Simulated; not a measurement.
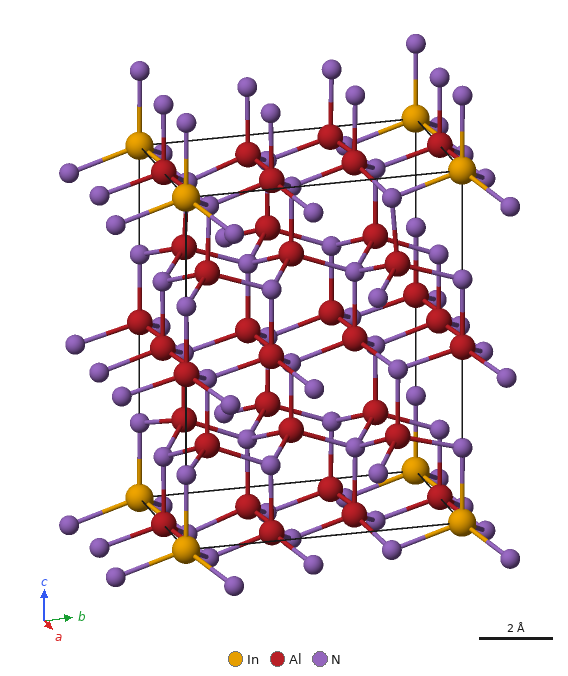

Crystal structure, ball-and-stick style, seen slightly off an axis. Atoms at the boundary of the cell (the run's own, in a reduced setting) (the box) are drawn once for each face, edge or corner they touch. Some neighbours outside the box are added.

A stick is drawn for Al–N up to 2.37 Å, In–N up to 2.77 Å (cut-off distances).

The composition is Al₂₃InN₂₄.

**Describe the environment of the Al atoms.**

Each Al has four N in a distorted tetrahedral arrangement at about 1.8 to 1.9 Å.

**What does the coordination shell of In look like?**

Four N in a tetrahedral arrangement at about 2.1 Å.

**Does the bonding give isolated units, chains, sheets or a framework?**

The bonds build a three-dimensional framework.

It goes back to a structure as deposited in the Crystallography Open Database, repeated into a supercell with a point defect put in. The atoms were relaxed in a fixed cell with DFT, PBE, plane-wave PAW, scalar-relativistic.

At this level of theory the cell isn't at rest (compressed, at 7 GPa), so its distances can differ from those at equilibrium, the more so the softer the solid.

Run time: the run behind this (48 atoms in its input) took 9.2 min of wall time on one thread of Arm Neoverse V1, with a peak memory of 1.4 GiB. Command: `dft run input.yaml --threads 1 --pin off --max-ram 3072MiB --backend cpu --events-out ev --progress --plain --runs-dir out`. The host was shared, so the time is rough. The program was a development build.
